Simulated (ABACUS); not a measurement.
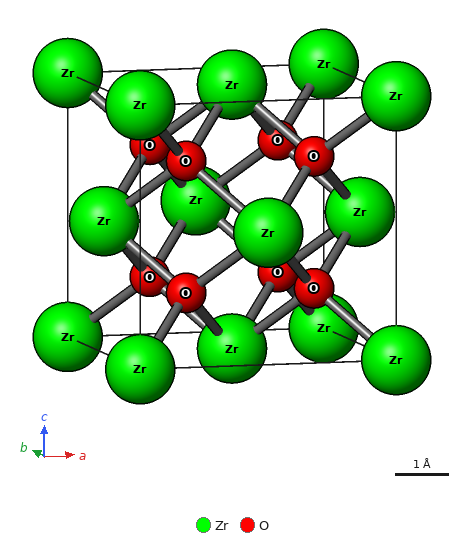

*The starting structure (ball-and-stick view of the cell 4 times as large as that of the calculation, set on its symmetry axes, seen slightly off an axis).*

Near neighbours in the crystal (not all of them lie inside the picture): Zr has 8 O at 2.20 Å; O has 4 Zr at 2.20 Å.

ZrO$_{2}$: geometry relaxation (part 1 of 3)

The run: geometry relaxation of ZrO$_{2}$ (Fm-3m, 3 atoms in the cell). Method and program: Kohn-Sham DFT of a periodic cell, PBE, SG15 ONCV 1.2 PBE, no spin polarisation (ABACUS 3.10.1).

The structure derives from a Materials Project entry.

## The input
```
INPUT_PARAMETERS
suffix              ZrO2
calculation         cell-relax
basis_type          lcao
pseudo_dir          ./
orbital_dir         ./
latname             fcc
symmetry            1
dft_functional      pbe
ecutwfc             100
pseudo_rcut         10
nspin               1
nbands              16
ks_solver           scalapack_gvx
smearing_method     fd
smearing_sigma      0.00367493
scf_thr             1e-07
scf_nmax            100
mixing_type         broyden
mixing_beta         0.7
cal_force           1
cal_stress          1
out_mul             1
relax_nmax          60
force_thr_ev        0.01
relax_method        cg
out_stru            1
stress_thr          0.2
```

## File STRU
```
ATOMIC_SPECIES
Zr 91.2240 Zr_ONCV_PBE-1.2.upf
O 15.9990 O_ONCV_PBE-1.2.upf

NUMERICAL_ORBITAL
Zr_confined-atom_8au_4s3p3d1f.orb
O_confined-atom_6au_3s3p2d1f.orb

LATTICE_CONSTANT
9.6189807624

ATOMIC_POSITIONS
Direct

Zr
0.0
1
0.0000000000 0.0000000000 0.0000000000 1 1 1

O
0.0
2
0.2500000000 0.2500000000 0.2500000000 1 1 1
0.7500000000 0.7500000000 0.7500000000 1 1 1
```

## File KPT
```
K_POINTS
0
Gamma
8 8 8 0 0 0
```

Run on 4 threads of AMD EPYC (Zen 3), 16 GiB of memory available, shared host.

Launched with:
```bash
OMP_NUM_THREADS=1 mpirun -np 4 abacus > log
```

## Output
```
ABACUS v3.10.1

               Atomic-orbital Based Ab-initio Computation at UStc

 ------------------------------------------------------------------------------------

 READING GENERAL INFORMATION
                           global_out_dir = OUT.ZrO2/
                           global_in_card = INPUT
                               pseudo_dir = ./
                              orbital_dir = ./
                                    DSIZE = 4
                                    GSIZE = 1

 READING UNITCELL INFORMATION
                                    ntype = 2
                  lattice constant (Bohr) = 9.61898
              lattice constant (Angstrom) = 5.09014

 READING ATOM TYPE 1
                               atom label = Zr
                      L=0, number of zeta = 4
                      L=1, number of zeta = 3
                      L=2, number of zeta = 3
                      L=3, number of zeta = 1
             number of atom for this type = 1

 READING ATOM TYPE 2
                               atom label = O
                      L=0, number of zeta = 3
                      L=1, number of zeta = 3
                      L=2, number of zeta = 2
                      L=3, number of zeta = 1
             number of atom for this type = 2

                        TOTAL ATOM NUMBER = 3
DIRECT COORDINATES
    atom                   x                   y                   z     mag                  vx                  vy                  vz
taud_Zr1            0.0000000000        0.0000000000        0.0000000000  0.0000        0.0000000000        0.0000000000        0.0000000000
taud_O1            0.2500000000        0.2500000000        0.2500000000  0.0000        0.0000000000        0.0000000000        0.0000000000
taud_O2            0.7500000000        0.7500000000        0.7500000000  0.0000        0.0000000000        0.0000000000        0.0000000000

                          Volume (Bohr^3) = 222.499
                             Volume (A^3) = 32.9708

 Lattice vectors: (Cartesian coordinate: in unit of a_0)
                 -0.5                  +0                +0.5
                   +0                +0.5                +0.5
                 -0.5                +0.5                  +0
 Reciprocal vectors: (Cartesian coordinate: in unit of 2 pi/a_0)
                   -1                  -1                  +1
                   +1                  +1                  +1
                   -1                  +1                  -1
 The esolver type has been set to : ksdft_lcao

                PAO radial cut off (Bohr) = 10

 Read in pseudopotential file is Zr_ONCV_PBE-1.2.upf
                     pseudopotential type = NC
          exchange-correlation functional = PBE
                 nonlocal core correction = 0
                        valence electrons = 12
                                     lmax = 2
                           number of zeta = 0
                     number of projectors = 6
                           L of projector = 0
                           L of projector = 0
                           L of projector = 1
                           L of projector = 1
                           L of projector = 2
                           L of projector = 2
                PAO radial cut off (Bohr) = 10

 Read in pseudopotential file is O_ONCV_PBE-1.2.upf
                     pseudopotential type = NC
          exchange-correlation functional = PBE
                 nonlocal core correction = 0
                        valence electrons = 6
                                     lmax = 1
                           number of zeta = 0
                     number of projectors = 4
                           L of projector = 0
                           L of projector = 0
                           L of projector = 1
                           L of projector = 1
     initial pseudo atomic orbital number = 0

 SETUP THE ELECTRONS NUMBER
            electron number of element Zr = 12
      total electron number of element Zr = 12
             electron number of element O = 6
       total electron number of element O = 12
            AUTOSET number of electrons:  = 24
                           occupied bands = 12
                                   NLOCAL = 93
                                   NBANDS = 16
                                   NBANDS = 16
                                   NLOCAL = 93

%%%%%%%%%%%%%%%%%%%%%%%%%%%%%%%%%%%%%%%%%%%%%%%%%%%%%%%%%%%%%%%%%%%%%%%%%%%%%%%%%%%%%%%%%%%%%%%%%%%%%%%%%%
 Warning: the number of valence electrons in pseudopotential > 4 for Zr: [Kr] 4d2 5s2
 Pseudopotentials with additional electrons can yield (more) accurate outcomes, but may be less efficient.
 If you're confident that your chosen pseudopotential is appropriate, you can safely ignore this warning.
%%%%%%%%%%%%%%%%%%%%%%%%%%%%%%%%%%%%%%%%%%%%%%%%%%%%%%%%%%%%%%%%%%%%%%%%%%%%%%%%%%%%%%%%%%%%%%%%%%%%%%%%%%

 SETUP THE PLANE WAVE BASIS
 energy cutoff for charge/potential (unit:Ry) = 400
            fft grid for charge/potential = [ 45, 45, 45 ]
                        fft grid division = [ 3, 3, 3 ]
        big fft grid for charge/potential = [ 15, 15, 15 ]
                                     nbxx = 900
                                     nrxx = 24300

 SETUP PLANE WAVES FOR CHARGE/POTENTIAL
                    number of plane waves = 30155
                         number of sticks = 1285

 PARALLEL PW FOR CHARGE/POTENTIAL
     PROC   COLUMNS(POT)             PW
        1            320           7539
        2            321           7539
        3            322           7538
        4            322           7539
 --------------- sum -------------------
        4           1285          30155
                            number of |g| = 307
                                  max |g| = 936
                                  min |g| = 3

----------- Double Check Mixing Parameters Begin ------------
mixing_type: broyden
mixing_beta: 0.7
mixing_gg0: 1
mixing_gg0_min: 0.1
mixing_ndim: 8
----------- Double Check Mixing Parameters End ------------

 LATTICE VECTORS: (CARTESIAN COORDINATE: IN UNIT OF A0)
                 -0.5                  +0                +0.5
                   +0                +0.5                +0.5
                 -0.5                +0.5                  +0
                       right hand lattice = 1
                                   NORM_A = 0.707107
                                   NORM_B = 0.707107
                                   NORM_C = 0.707107
                           ALPHA (DEGREE) = 60
                           BETA  (DEGREE) = 60
                           GAMMA (DEGREE) = 60

 The lattice vectors have been changed (STRU_SIMPLE.cif)

(for optimal symmetric configuration:)
                             BRAVAIS TYPE = 3
                     BRAVAIS LATTICE NAME = 03. Cubic F (face-centered)
                                    ibrav = 3
                                    IBRAV = 3
                                  BRAVAIS = FACE CENTERED CUBIC
                       LATTICE CONSTANT A = 1
Original cell was already a primitive cell.
                        ROTATION MATRICES = 48
              PURE POINT GROUP OPERATIONS = 48
                   SPACE GROUP OPERATIONS = 48
                              POINT GROUP = O_h
               POINT GROUP IN SPACE GROUP = O_h

 SETUP K-POINTS
                                    nspin = 1
                   Input type of k points = Monkhorst-Pack(Gamma)
                                   nkstot = 512
                       right hand lattice = 1
(for reciprocal lattice: )
                             BRAVAIS TYPE = 2
                     BRAVAIS LATTICE NAME = 02. Cubic I (body-centered)
                                    ibrav = 2
                       right hand lattice = 1
(for k-lattice: )
                             BRAVAIS TYPE = 2
                     BRAVAIS LATTICE NAME = 02. Cubic I (body-centered)
                                    ibrav = 2
                       right hand lattice = 1
                        ROTATION MATRICES = 48
                               nkstot_ibz = 29
K-POINTS REDUCTION ACCORDING TO SYMMETRY
     IBZ    DIRECT_X    DIRECT_Y    DIRECT_Z  WEIGHT  ibz2bz
       1  0.00000000  0.00000000  0.00000000  0.0020       0
       2  0.12500000  0.12500000  0.12500000  0.0156       1
       3  0.25000000  0.25000000  0.25000000  0.0156       2
       4  0.37500000  0.37500000  0.37500000  0.0156       3
       5  0.50000000  0.50000000  0.50000000  0.0078       4
       6  0.12500000  0.12500000  0.00000000  0.0117       9
       7  0.25000000  0.25000000  0.12500000  0.0469      10
       8  0.37500000  0.37500000  0.25000000  0.0469      11
       9  0.50000000  0.50000000  0.37500000  0.0469      12
      10  0.50000000  0.37500000  0.37500000  0.0469      13
      11  0.37500000  0.25000000  0.25000000  0.0469      14
      12  0.12500000  0.12500000  0.25000000  0.0234      15
      13  0.25000000  0.25000000  0.00000000  0.0117      18
      14  0.37500000  0.37500000  0.12500000  0.0469      19
      15  0.50000000  0.50000000  0.25000000  0.0469      20
      16 -0.37500000  0.37500000  0.37500000  0.0469      21
      17  0.50000000  0.25000000  0.25000000  0.0234      22
      18  0.37500000  0.37500000  0.00000000  0.0117      27
      19  0.50000000  0.50000000  0.12500000  0.0469      28
      20 -0.25000000  0.37500000  0.37500000  0.0234      29
      21  0.50000000  0.50000000  0.00000000  0.0059      36
      22  0.37500000  0.25000000  0.12500000  0.0469      83
      23  0.50000000  0.37500000  0.25000000  0.0938      84
      24  0.50000000  0.37500000 -0.37500000  0.0469      85
      25  0.50000000  0.37500000  0.12500000  0.0469      92
      26  0.50000000  0.37500000 -0.25000000  0.0938      93
      27 -0.37500000  0.37500000  0.25000000  0.0469      94
      28 -0.12500000  0.50000000  0.37500000  0.0234     101
      29  0.50000000  0.25000000 -0.25000000  0.0117     166

                               nkstot now = 29
[... K-POINTS DIRECT COORDINATES: 29 rows ...]

           k-point number in this process = 29
       minimum distributed K point number = 29
[... stars of the k points ...]

[... K-POINTS CARTESIAN COORDINATES: 29 rows ...]

[... K-POINTS DIRECT COORDINATES: 29 rows ...]

 SETUP PLANE WAVES FOR WAVE FUNCTIONS
     energy cutoff for wavefunc (unit:Ry) = 100
              fft grid for wave functions = [ 45, 45, 45 ]
                    number of plane waves = 4909
                         number of sticks = 379

 PARALLEL PW FOR WAVE FUNCTIONS
     PROC   COLUMNS(POT)             PW
        1             94           1227
        2             95           1228
        3             95           1227
        4             95           1227
 --------------- sum -------------------
        4            379           4909

 SET NONLOCAL PSEUDOPOTENTIAL PROJECTORS
 SET NONLOCAL PSEUDOPOTENTIAL PROJECTORS
 max number of nonlocal projetors among all species is 6

 -------------------------------------------
 STEP OF RELAXATION : 1
 -------------------------------------------

 SETUP SEARCHING RADIUS FOR PROGRAM TO SEARCH ADJACENT ATOMS
                  longest orb rcut (Bohr) = 8
   longest nonlocal projector rcut (Bohr) = 2.54
                     search radius (Bohr) = 21.1
              searching radius is (Bohr)) = 21.1
         searching radius unit is (Bohr)) = 9.62
                         PeriodicBoundary = 1
                        Radius(unit:lat0) = 2.19
                                   glayer = [ 5, 5, 5 ]
                             glayer_minus = [ 4, 4, 4 ]

Find the coordinate range of the input atom(unit:lat0).
                                  min_tau = [ -4.75, -4, -4 ]
                                  max_tau = [ 4, 4.75, 4.75 ]
                                BoxNumber = [ 9, 9, 9 ]

 SETUP EXTENDED REAL SPACE GRID FOR GRID INTEGRATION
                          real space grid = [ 45, 45, 45 ]
                 big cell numbers in grid = [ 15, 15, 15 ]
             meshcell numbers in big cell = [ 3, 3, 3 ]
                        extended fft grid = [ 22, 22, 22 ]
                dimension of extened grid = [ 60, 60, 60 ]
                            UnitCellTotal = 125
              Atom number in sub-FFT-grid = 3
    Local orbitals number in sub-FFT-grid = 93
                                ParaV.nnr = 172879
                                 init_chg = atomic

 LCAO ALGORITHM --------------- ION=   1  ELEC=   1--------------------------------

 Density error is 0.166542518124
----------------------------------------------------------
     Energy           Rydberg                 eV
----------------------------------------------------------
 E_KohnSham     -158.6963412582      -2159.1744928642
 E_Harris       -156.0162016737      -2122.7093230794
 E_Fermi        1.0971291741         14.9272082091
----------------------------------------------------------

 LCAO ALGORITHM --------------- ION=   1  ELEC=   2--------------------------------

 Density error is 0.164075956501
----------------------------------------------------------
     Energy           Rydberg                 eV
----------------------------------------------------------
 E_KohnSham     -158.9235026169      -2162.2651817075
 E_Harris       -163.0601866908      -2218.5476559381
 E_Fermi        1.0816520607         14.7166312789
----------------------------------------------------------

 LCAO ALGORITHM --------------- ION=   1  ELEC=   3--------------------------------

 Density error is 0.0275309166182
----------------------------------------------------------
     Energy           Rydberg                 eV
----------------------------------------------------------
 E_KohnSham     -159.2166171580      -2166.2532096331
 E_Harris       -159.3204870736      -2167.6664323367
 E_Fermi        1.0724884846         14.5919544302
----------------------------------------------------------

 LCAO ALGORITHM --------------- ION=   1  ELEC=   4--------------------------------

 Density error is 0.0275352047686
----------------------------------------------------------
     Energy           Rydberg                 eV
----------------------------------------------------------
 E_KohnSham     -159.2155724823      -2166.2389960913
 E_Harris       -159.5077289642      -2170.2139889529
 E_Fermi        1.0393695081         14.1413476377
----------------------------------------------------------

 LCAO ALGORITHM --------------- ION=   1  ELEC=   5--------------------------------

 Density error is 0.00531338480048
----------------------------------------------------------
     Energy           Rydberg                 eV
----------------------------------------------------------
 E_KohnSham     -159.2200160981      -2166.2994545854
 E_Harris       -159.2239913550      -2166.3535407312
 E_Fermi        1.0515435888         14.3069845037
----------------------------------------------------------

 LCAO ALGORITHM --------------- ION=   1  ELEC=   6--------------------------------

 Density error is 0.000552913385953
----------------------------------------------------------
     Energy           Rydberg                 eV
----------------------------------------------------------
 E_KohnSham     -159.2202128989      -2166.3021321979
 E_Harris       -159.2193504445      -2166.2903979041
 E_Fermi        1.0561912584         14.3702192925
----------------------------------------------------------

 LCAO ALGORITHM --------------- ION=   1  ELEC=   7--------------------------------

 Density error is 7.94758553694e-05
----------------------------------------------------------
     Energy           Rydberg                 eV
----------------------------------------------------------
 E_KohnSham     -159.2202146192      -2166.3021556044
 E_Harris       -159.2192948242      -2166.2896411515
 E_Fermi        1.0566680558         14.3767064540
----------------------------------------------------------

 LCAO ALGORITHM --------------- ION=   1  ELEC=   8--------------------------------

 Density error is 2.84817906356e-05
```
